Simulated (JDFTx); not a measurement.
# AlN (P6_3mc) in JDFTx: equation of state

Aim: energy against volume of AlN in PBEsol, for its equilibrium volume and stiffness.

All numbers are computed with JDFTx 1.7.0 (patched build); they aren't measurements. Logs are shortened: lines on timing, memory, paths and dates and some standing lists are left out, and cuts for length are marked. The log counts tension as positive stress, the text compression.

### 1 The crystal as given

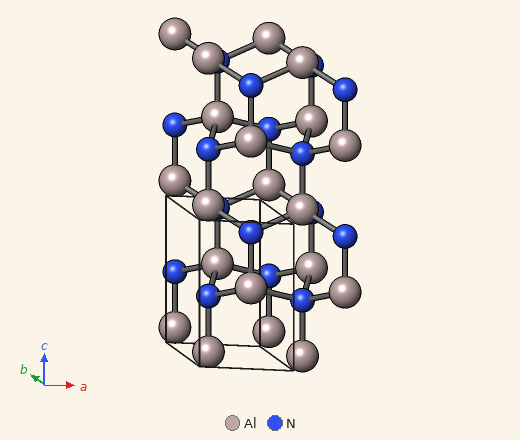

The structure, seen slightly off an axis (aluminium light grey, nitrogen blue).

### 2 Equation of state, PBEsol, 9.82 Å³/atom (volume scaled by 0.94)

Contents of AlN.in:

```
lattice \
    5.7626282719    -2.8813141360     0.0000000000 \
    0.0000000000     4.9905824761     0.0000000000 \
    0.0000000000     0.0000000000     9.2205754650
coords-type Lattice
ion Al     0.6666666667     0.3333333333     0.5000000000 1
ion Al     0.3333333333     0.6666666667     0.0000000000 1
ion N      0.6666666667     0.3333333333     0.8800000000 1
ion N      0.3333333333     0.6666666667     0.3800000000 1

ion-species pseudo/Al.upf
ion-species pseudo/N.upf
elec-cutoff 42 336
elec-ex-corr gga-PBEsol
kpoint-folding 10 10 6
elec-smearing Fermi 0.0018374661
elec-n-bands 14
electronic-SCF nIterations 100 energyDiffThreshold 1e-09
electronic-minimize nIterations 30 energyDiffThreshold 1e-7
forces-output-coords Cartesian

dump-name run.$VAR
dump End Ecomponents EigStats BandEigs Kpoints Forces Stress
```

Potentials or basis: PseudoDojo-SR-PBEsol-0.4.1-standard with smoothed tails.

On the command line:

```
jdftx -c 1 -i AlN.in -o AlN.out
```

Output:

```text
*************** JDFTx 1.7.0 (patched build) ***************

Input parsed successfully to the following command list (including defaults):

basis kpoint-dependent
coords-type Lattice
core-overlap-check vector
coulomb-interaction Periodic
davidson-band-ratio 1.1
dump End Forces BandEigs EigStats Ecomponents Stress Kpoints
dump-name run.$VAR
elec-cutoff 42 336
elec-eigen-algo Davidson
elec-ex-corr gga-PBEsol
elec-n-bands 14 1
elec-smearing Fermi 0.00183747
electronic-minimize  \
	dirUpdateScheme      FletcherReeves \
	linminMethod         DirUpdateRecommended \
	nIterations          30 \
	history              15 \
	knormThreshold       0 \
	maxThreshold         no \
	energyDiffThreshold  1e-07 \
	nEnergyDiff          2 \
	convergeAll          no \
	alphaTstart          1 \
	alphaTmin            1e-10 \
	updateTestStepSize   yes \
	alphaTreduceFactor   0.1 \
	alphaTincreaseFactor 3 \
	nAlphaAdjustMax      3 \
	wolfeEnergy          0.0001 \
	wolfeGradient        0.9 \
	abortOnFailedStep    no \
	fdTest               no
electronic-scf  \
	nIterations	100 \
	energyDiffThreshold	1e-09 \
	residualThreshold	1e-07 \
	mixFraction	0.5 \
	qMetric	0.8 \
	history	10 \
	nEigSteps	2 \
	eigDiffThreshold	1e-08 \
	mixedVariable	Density \
	qKerker	0.8 \
	qKappa	-1 \
	verbose	no \
	mixFractionMag	1.5
exchange-regularization WignerSeitzTruncated
fluid None
fluid-ex-corr lda-TF lda-PZ
fluid-gummel-loop 10 1.000000e-05
fluid-minimize  \
	dirUpdateScheme      PolakRibiere \
	linminMethod         DirUpdateRecommended \
	nIterations          100 \
	history              15 \
	knormThreshold       0 \
	maxThreshold         no \
	energyDiffThreshold  0 \
	nEnergyDiff          2 \
	convergeAll          no \
	alphaTstart          1 \
	alphaTmin            1e-10 \
	updateTestStepSize   yes \
[... 137 lines left out ...]
  5 valence electrons, 2 orbitals, 4 projectors, 1001 radial grid points, with lMax = 1
    2S    l: 0   occupation:  2.0   eigenvalue: -0.678237
    2P    l: 1   occupation:  3.0   eigenvalue: -0.258576
  Core radius for overlap checks: 1.31 bohrs.

Initialized 2 species with 4 total atoms.

Folded 1 k-points by 10x10x6 to 600 k-points.

---------- Setting up k-points, bands, fillings ----------
Adding inversion symmetry to k-mesh for non-inversion-symmetric unit cell.
Reduced to 56 k-points under symmetry.
Computing the number of bands and number of electrons
Calculating initial fillings.
nElectrons:  16.000000   nBands: 14   nStates: 56

----- Setting up reduced wavefunction bases (one per k-point) -----
average nbasis = 3447.628 , ideal nbasis = 3447.449

---------- Setting up ewald sum ----------
Optimum gaussian width for ewald sums = 2.034277 bohr.
Real space sum over 1089 unit cells with max indices [  5  5  4  ]
Reciprocal space sum over 2873 terms with max indices [  6  6  8  ]

---------- Allocating electronic variables ----------
Initializing wave functions:  linear combination of atomic orbitals
Al pseudo-atom occupations:   s ( 2 )  p ( 1 )
N pseudo-atom occupations:   s ( 2 )  p ( 3 )
	FillingsUpdate:  mu: +0.551882436  nElectrons: 16.000000
LCAOMinimize: Iter:   0  F: -23.8481997990995609  |grad|_K:  9.176e-03  alpha:  1.000e+00
	FillingsUpdate:  mu: +0.451618856  nElectrons: 16.000000
LCAOMinimize: Iter:   1  F: -24.1554660870596436  |grad|_K:  6.356e-04  alpha:  3.974e-01  linmin: -5.479e-01  cgtest:  9.205e-01
LCAOMinimize: Encountered beta<0, resetting CG.
[... 5 lines of inner loops ...]
LCAOMinimize: Iter:   4  F: -24.1568194175696114  |grad|_K:  3.697e-07  alpha:  4.155e-01  linmin:  2.708e-05  cgtest:  5.880e-03
	FillingsUpdate:  mu: +0.444838780  nElectrons: 16.000000
LCAOMinimize: Iter:   5  F: -24.1568194184886949  |grad|_K:  3.925e-08  alpha:  8.309e-01  linmin: -3.192e-03  cgtest:  6.620e-03
LCAOMinimize: Converged (|Delta F|<1.000000e-06 for 2 iters).

-------- Electronic minimization -----------
Will mix electronic density at each iteration.
	FillingsUpdate:  mu: +0.444838780  nElectrons: 16.000000
	FillingsUpdate:  mu: +0.417432480  nElectrons: 16.000000
SCF: Cycle:  0   F: -24.302336083576130   dF: -1.455e-01   |Residual|: 1.274e-01   |deigs|: 6.345e-02
	FillingsUpdate:  mu: +0.409350988  nElectrons: 16.000000
SCF: Cycle:  1   F: -24.313004274168719   dF: -1.067e-02   |Residual|: 3.874e-02   |deigs|: 1.294e-02
	FillingsUpdate:  mu: +0.408856585  nElectrons: 16.000000
SCF: Cycle:  2   F: -24.313274907788223   dF: -2.706e-04   |Residual|: 1.354e-02   |deigs|: 1.258e-03
	FillingsUpdate:  mu: +0.410078445  nElectrons: 16.000000
SCF: Cycle:  3   F: -24.313322349921645   dF: -4.744e-05   |Residual|: 2.782e-03   |deigs|: 1.593e-03
	FillingsUpdate:  mu: +0.409955412  nElectrons: 16.000000
SCF: Cycle:  4   F: -24.313326480227474   dF: -4.130e-06   |Residual|: 1.449e-03   |deigs|: 4.791e-04
	FillingsUpdate:  mu: +0.410110884  nElectrons: 16.000000
SCF: Cycle:  5   F: -24.313328748319254   dF: -2.268e-06   |Residual|: 9.775e-05   |deigs|: 2.650e-04
	FillingsUpdate:  mu: +0.410123774  nElectrons: 16.000000
SCF: Cycle:  6   F: -24.313329122279459   dF: -3.740e-07   |Residual|: 9.972e-05   |deigs|: 1.363e-04
	FillingsUpdate:  mu: +0.410117511  nElectrons: 16.000000
SCF: Cycle:  7   F: -24.313329285452181   dF: -1.632e-07   |Residual|: 2.466e-05   |deigs|: 1.593e-04
	FillingsUpdate:  mu: +0.410116805  nElectrons: 16.000000
SCF: Cycle:  8   F: -24.313329335146886   dF: -4.969e-08   |Residual|: 1.017e-05   |deigs|: 1.425e-04
	FillingsUpdate:  mu: +0.410116895  nElectrons: 16.000000
SCF: Cycle:  9   F: -24.313329357726193   dF: -2.258e-08   |Residual|: 9.850e-06   |deigs|: 1.067e-04
	FillingsUpdate:  mu: +0.410116655  nElectrons: 16.000000
SCF: Cycle: 10   F: -24.313329363869240   dF: -6.143e-09   |Residual|: 4.782e-06   |deigs|: 9.654e-05
	FillingsUpdate:  mu: +0.410116441  nElectrons: 16.000000
SCF: Cycle: 11   F: -24.313329366716157   dF: -2.847e-09   |Residual|: 2.594e-06   |deigs|: 1.671e-04
	FillingsUpdate:  mu: +0.410116366  nElectrons: 16.000000
SCF: Cycle: 12   F: -24.313329367450095   dF: -7.339e-10   |Residual|: 1.486e-06   |deigs|: 1.029e-04
	FillingsUpdate:  mu: +0.410116356  nElectrons: 16.000000
SCF: Cycle: 13   F: -24.313329367776248   dF: -3.262e-10   |Residual|: 9.159e-07   |deigs|: 7.836e-05
SCF: Converged (|Delta E|<1.000000e-09 for 2 iters).

Setting wave functions to eigenvectors of Hamiltonian

# Stress tensor in Cartesian coordinates [Eh/a0^3]:
[ -0.000470932            0            0  ]
[            0 -0.000470932            0  ]
[            0            0 -0.000509505  ]

# Ionic positions in lattice coordinates:
ion Al   0.666666666666667   0.333333333333333   0.500000000000000 1
ion Al   0.333333333333333   0.666666666666667   0.000000000000000 1
ion N   0.666666666666667   0.333333333333333   0.880000000000000 1
ion N   0.333333333333333   0.666666666666667   0.380000000000000 1

# Forces in Cartesian coordinates:
force Al   0.000000000000000   0.000000000000000  -0.003537404336172 1
force Al  -0.000000000000000  -0.000000000000000  -0.003537404336172 1
force N   0.000000000000000  -0.000000000000000   0.003537044331623 1
force N   0.000000000000000  -0.000000000000000   0.003537044331623 1

# Energy components:
   Eewald =      -22.1963377681770062
       EH =        5.4943455352160822
     Eloc =      -15.5822124722664608
      Enl =       -1.3173341350150862
      Exc =       -8.4956824325769151
 Exc_core =        1.2125947729914190
       KE =       16.5712971320517291
-------------------------------------
     Etot =      -24.3133293677762445
       TS =        0.0000000000000049
-------------------------------------
        F =      -24.3133293677762481

IonicMinimize: Iter:   0  F: -24.313329367776248  |grad|_K:  2.042e-03
IonicMinimize: None of the convergence criteria satisfied after 0 iterations.

#--- Lowdin population analysis ---
# oxidation-state Al +1.087 +1.087
# oxidation-state N -1.024 -1.024

Dumping 'run.eigStats' ...
	eMin: -0.287807 at state 0 ( [ +0.000000 +0.000000 +0.000000 ] spin 0 )
	HOMO: +0.282363 at state 0 ( [ +0.000000 +0.000000 +0.000000 ] spin 0 )
	mu  : +0.410116
	LUMO: +0.454558 at state 0 ( [ +0.000000 +0.000000 +0.000000 ] spin 0 )
	eMax: +0.785188 at state 0 ( [ +0.000000 +0.000000 +0.000000 ] spin 0 )
	HOMO-LUMO gap: +0.172196
	Optical gap  : +0.172196 at state 0 ( [ +0.000000 +0.000000 +0.000000 ] spin 0 )
Done!
[note: mu as printed may lie anywhere between the filled and the empty levels]
```

Run time: 4 min. Hardware: 1 thread of Arm Neoverse N1, shared host; peak memory 0.25 GiB.

Results:

| Property | Result |
| --- | --- |
| Free energy | -661.5994 eV |
| Pressure | 14.2 GPa |
| Largest force | 0.182 eV/Å |
| Band gap on the k mesh | 4.69 eV, direct |
| Loewdin charges | Al +1.09; N -1.02 e |

### 3 Equation of state, PBEsol, 10.03 Å³/atom (volume scaled by 0.96)

Edit AlN.in of step 2 so:

```diff
@@ -1,5 +1,5 @@
 lattice \
-    5.7626282719    -2.8813141360     0.0000000000 \
-    0.0000000000     4.9905824761     0.0000000000 \
-    0.0000000000     0.0000000000     9.2205754650
+    5.8032114984    -2.9016057492     0.0000000000 \
+    0.0000000000     5.0257285811     0.0000000000 \
+    0.0000000000     0.0000000000     9.2855112345
 coords-type Lattice
```

Potentials or basis: PseudoDojo-SR-PBEsol-0.4.1-standard with smoothed tails.

On the command line:

```
jdftx -c 1 -i AlN.in -o AlN.out
```

Run time: 4 min. Hardware: 1 thread of Arm Neoverse N1, shared host; peak memory 0.25 GiB.

The run converged. Its results:

- Free energy: -661.6600 eV
- Pressure: 9.1 GPa
- Largest force: 0.164 eV/Å
- Band gap on the k mesh: 4.50 eV, direct
- Loewdin charges: Al +1.08; N -1.01 e

### 4 Equation of state, PBEsol, 10.24 Å³/atom (volume scaled by 0.98)

Edit AlN.in of step 3 so:

```diff
@@ -1,5 +1,5 @@
 lattice \
-    5.8032114984    -2.9016057492     0.0000000000 \
-    0.0000000000     5.0257285811     0.0000000000 \
-    0.0000000000     0.0000000000     9.2855112345
+    5.8432349113    -2.9216174556     0.0000000000 \
+    0.0000000000     5.0603898736     0.0000000000 \
+    0.0000000000     0.0000000000     9.3495512667
 coords-type Lattice
```

On the command line:

```
jdftx -c 1 -i AlN.in -o AlN.out
```

Wall time 4.1 min (1 thread of Arm Neoverse N1, shared host); peak memory 0.26 GiB.

The run converged. Its results:

```yaml
Free_energy: -661.6949 eV
Pressure: 4.4 GPa
Largest_force: 0.148 eV/Å
Band_gap_on_the_k_mesh: 4.31 eV, direct
Loewdin_charges: Al +1.07; N -1.01 e
```

### 5 Equation of state, PBEsol, 10.45 Å³/atom

Edit AlN.in of step 4 so:

```diff
@@ -1,5 +1,5 @@
 lattice \
-    5.8432349113    -2.9216174556     0.0000000000 \
-    0.0000000000     5.0603898736     0.0000000000 \
-    0.0000000000     0.0000000000     9.3495512667
+    5.8827174260    -2.9413587130     0.0000000000 \
+    0.0000000000     5.0945827342     0.0000000000 \
+    0.0000000000     0.0000000000     9.4127258268
 coords-type Lattice
```

On the command line:

```
jdftx -c 1 -i AlN.in -o AlN.out
```

Run time: 4.2 min. Hardware: 1 thread of Arm Neoverse N1, shared host; peak memory 0.27 GiB.

Results (log left out):

| Item | Value |
| --- | --- |
| Free energy | -661.7066 eV |
| Pressure | 0.1 GPa |
| Largest force | 0.132 eV/Å |
| Band gap on the k mesh | 4.14 eV, direct |
| Loewdin charges | Al +1.06; N -1.00 e |

### 6 Equation of state, PBEsol, 10.66 Å³/atom (volume scaled by 1.02)

Edit AlN.in of step 5 so:

```diff
@@ -1,5 +1,5 @@
 lattice \
-    5.8827174260    -2.9413587130     0.0000000000 \
-    0.0000000000     5.0945827342     0.0000000000 \
-    0.0000000000     0.0000000000     9.4127258268
+    5.9216769550    -2.9608384774     0.0000000000 \
+    0.0000000000     5.1283226760     0.0000000000 \
+    0.0000000000     0.0000000000     9.4750635760
 coords-type Lattice
```

Potentials or basis: PseudoDojo-SR-PBEsol-0.4.1-standard with smoothed tails.

On the command line:

```
jdftx -c 1 -i AlN.in -o AlN.out
```

Output:

```text
*************** JDFTx 1.7.0 (patched build) ***************

Input parsed successfully to the following command list (including defaults):
[... the input with its defaults ...]

---------- Setting up symmetries ----------

Found 24 point-group symmetries of the bravais lattice
Found 12 space-group symmetries with basis
Applied RMS atom displacement 3.41888e-10 bohrs to make symmetries exact.

---------- Initializing the Grid ----------
R =
[      5.92168     -2.96084            0  ]
[            0      5.12832            0  ]
[            0            0      9.47506  ]
unit cell volume = 287.741
G =
[    1.06105   0.612597         -0  ]
[          0    1.22519          0  ]
[          0         -0   0.663129  ]
Minimum fftbox size, Smin = [  52  52  80  ]
Chosen fftbox size, S = [  54  54  80  ]

---------- Initializing tighter grid for wavefunction operations ----------
R =
[      5.92168     -2.96084            0  ]
[            0      5.12832            0  ]
[            0            0      9.47506  ]
unit cell volume = 287.741
G =
[    1.06105   0.612597         -0  ]
[          0    1.22519          0  ]
[          0         -0   0.663129  ]
Minimum fftbox size, Smin = [  36  36  56  ]
Chosen fftbox size, S = [  36  36  56  ]

---------- Exchange Correlation functional ----------
Initalized PBEsol GGA exchange.
Initalized PBEsol GGA correlation.

---------- Setting up pseudopotentials ----------
Width of ionic core gaussian charges (only for fluid interactions / plotting) set to 0
[... 73 lines left out ...]
SCF: Cycle:  9   F: -24.316919258075021   dF: -2.508e-08   |Residual|: 9.833e-06   |deigs|: 1.664e-04
	FillingsUpdate:  mu: +0.300000000  nElectrons: 16.000000
SCF: Cycle: 10   F: -24.316919264764348   dF: -6.689e-09   |Residual|: 4.455e-06   |deigs|: 1.123e-04
	FillingsUpdate:  mu: +0.300000000  nElectrons: 16.000000
SCF: Cycle: 11   F: -24.316919267839705   dF: -3.075e-09   |Residual|: 2.203e-06   |deigs|: 7.978e-05
	FillingsUpdate:  mu: +0.300000000  nElectrons: 16.000000
SCF: Cycle: 12   F: -24.316919268668844   dF: -8.291e-10   |Residual|: 1.211e-06   |deigs|: 7.458e-05
	FillingsUpdate:  mu: +0.300000000  nElectrons: 16.000000
SCF: Cycle: 13   F: -24.316919269080014   dF: -4.112e-10   |Residual|: 3.302e-07   |deigs|: 1.000e-04
SCF: Converged (|Delta E|<1.000000e-09 for 2 iters).

Setting wave functions to eigenvectors of Hamiltonian

# Stress tensor in Cartesian coordinates [Eh/a0^3]:
[  0.000144896            0            0  ]
[            0  0.000144896            0  ]
[            0            0  8.92699e-05  ]

# Ionic positions in lattice coordinates:
ion Al   0.666666666666667   0.333333333333333   0.500000000000000 1
ion Al   0.333333333333333   0.666666666666667   0.000000000000000 1
ion N   0.666666666666667   0.333333333333333   0.880000000000000 1
ion N   0.333333333333333   0.666666666666667   0.380000000000000 1

# Forces in Cartesian coordinates:
force Al   0.000000000000000   0.000000000000000  -0.002284891274706 1
force Al  -0.000000000000000  -0.000000000000000  -0.002284891274706 1
force N   0.000000000000000   0.000000000000000   0.002283556957577 1
force N  -0.000000000000000  -0.000000000000000   0.002283556957577 1

# Energy components:
   Eewald =      -21.6001724730696729
       EH =        5.6496169020257820
     Eloc =      -16.1136839301296142
      Enl =       -1.3001268153315877
      Exc =       -8.3855724923353065
 Exc_core =        1.2125904441888991
       KE =       16.2204290955714860
-------------------------------------
     Etot =      -24.3169192690800138
       TS =        0.0000000000000010
-------------------------------------
        F =      -24.3169192690800138

IonicMinimize: Iter:   0  F: -24.316919269080014  |grad|_K:  1.319e-03
IonicMinimize: None of the convergence criteria satisfied after 0 iterations.

#--- Lowdin population analysis ---
# oxidation-state Al +1.053 +1.053
# oxidation-state N -0.991 -0.991

Dumping 'run.eigStats' ...
	eMin: -0.301661 at state 0 ( [ +0.000000 +0.000000 +0.000000 ] spin 0 )
	HOMO: +0.250017 at state 0 ( [ +0.000000 +0.000000 +0.000000 ] spin 0 )
	mu  : +0.300000
	LUMO: +0.395721 at state 0 ( [ +0.000000 +0.000000 +0.000000 ] spin 0 )
	eMax: +0.722636 at state 0 ( [ +0.000000 +0.000000 +0.000000 ] spin 0 )
	HOMO-LUMO gap: +0.145703
	Optical gap  : +0.145703 at state 0 ( [ +0.000000 +0.000000 +0.000000 ] spin 0 )
Done!
[note: mu as printed may lie anywhere between the filled and the empty levels]
```

It took 4.1 min on 1 thread of Arm Neoverse N1, shared host; peak memory 0.27 GiB.

What came out:

| Property | Result |
| --- | --- |
| Free energy | -661.6971 eV |
| Pressure | -3.7 GPa |
| Largest force | 0.117 eV/Å |
| Band gap on the k mesh | 3.96 eV, direct |
| Loewdin charges | Al +1.05; N -0.99 e |

### 7 Equation of state, PBEsol, 10.87 Å³/atom (volume scaled by 1.04)

Edit AlN.in of step 6 so:

```diff
@@ -1,5 +1,5 @@
 lattice \
-    5.9216769550    -2.9608384774     0.0000000000 \
-    0.0000000000     5.1283226760     0.0000000000 \
-    0.0000000000     0.0000000000     9.4750635760
+    5.9601304801    -2.9800652400     0.0000000000 \
+    0.0000000000     5.1616244056     0.0000000000 \
+    0.0000000000     0.0000000000     9.5365916869
 coords-type Lattice
```

On the command line:

```
jdftx -c 1 -i AlN.in -o AlN.out
```

Wall time 4.2 min (1 thread of Arm Neoverse N1, shared host); peak memory 0.28 GiB.

Results (log left out):

```yaml
Free_energy: -661.6685 eV
Pressure: -7.2 GPa
Largest_force: 0.104 eV/Å
Band_gap_on_the_k_mesh: 3.80 eV, direct
Loewdin_charges: Al +1.04; N -0.98 e
```

### 8 Equation of state, PBEsol, 11.08 Å³/atom (volume scaled by 1.06)

Edit AlN.in of step 7 so:

```diff
@@ -1,5 +1,5 @@
 lattice \
-    5.9601304801    -2.9800652400     0.0000000000 \
-    0.0000000000     5.1616244056     0.0000000000 \
-    0.0000000000     0.0000000000     9.5365916869
+    5.9980941182    -2.9990470591     0.0000000000 \
+    0.0000000000     5.1945018808     0.0000000000 \
+    0.0000000000     0.0000000000     9.5973359469
 coords-type Lattice
```

On the command line:

```
jdftx -c 1 -i AlN.in -o AlN.out
```

It took 4.2 min on 1 thread of Arm Neoverse N1, shared host; peak memory 0.28 GiB.

Results (log left out):

- Free energy: -661.6225 eV
- Pressure: -10.4 GPa
- Largest force: 0.091 eV/Å
- Band gap on the k mesh: 3.64 eV, direct
- Loewdin charges: Al +1.04; N -0.98 e

### 9 Equation of state, PBEsol

Potentials or basis: PseudoDojo-SR-PBEsol-0.4.1-standard with smoothed tails.

This step only gathers the single runs of the series.

Results:

```yaml
Equilibrium_volume: 10.46 Å³/atom
Bulk_modulus_at_fixed_shape_and_positions: 201 GPa
Pressure_derivative_of_the_bulk_modulus: 3.9
```

Energy against volume, from the lowest point:
| volume (Å³/atom) | energy (meV/atom) |
| --- | --- |
| 9.824 | 26.79 |
| 10.033 | 11.64 |
| 10.242 | 2.91 |
| 10.451 | 0.00 |
| 10.660 | 2.37 |
| 10.869 | 9.52 |
| 11.078 | 21.01 |

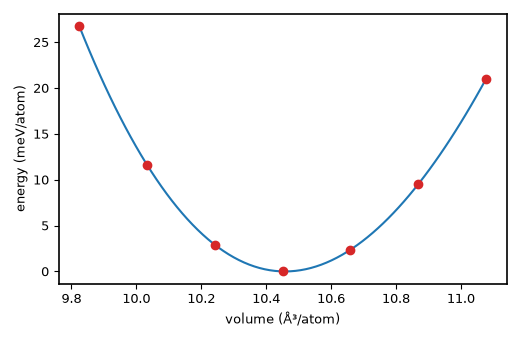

E(V) and its fit.

Caveat: the cell was scaled at fixed shape and fractional positions, which overstates the stiffness of a crystal with free parameters, most of all of layers and chains.
